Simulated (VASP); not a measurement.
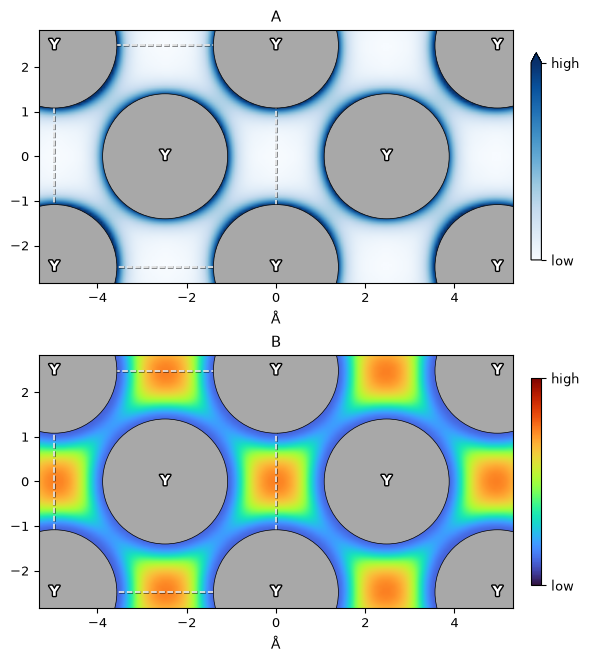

Y: 2 fields on the (100) plane of the conventional cell, with unlabelled colour scales. Grey discs cover the atomic cores.

Space group Fm-3m; a cell that goes back to a database of computed crystals (as listed there, or changed since), not necessarily the ambient phase; computed pressure about 2 GPa in this cell.

The calculation used VASP 6.6.1, Kohn-Sham DFT of a periodic cell, PW91, VASP PAW PBE potentials, minimal.

### Match the panels to the quantities (electron localisation function and valence pseudo-density).

Panel A: valence pseudo-density. Panel B: electron localisation function. From the grid: Y–Y (3.51 Å): ρ at the midpoint is about 0.11 e/Å³; the ELF is about 0.20 at the midpoint: no localised pair shows between them.

Cost: the VASP run behind this took 9.2 s of wall time on one MPI rank of Intel Xeon 6975P-C (Granite Rapids). Launch command: `mpirun -np 1 vasp_std > vasp.out`. The host was shared with other jobs.
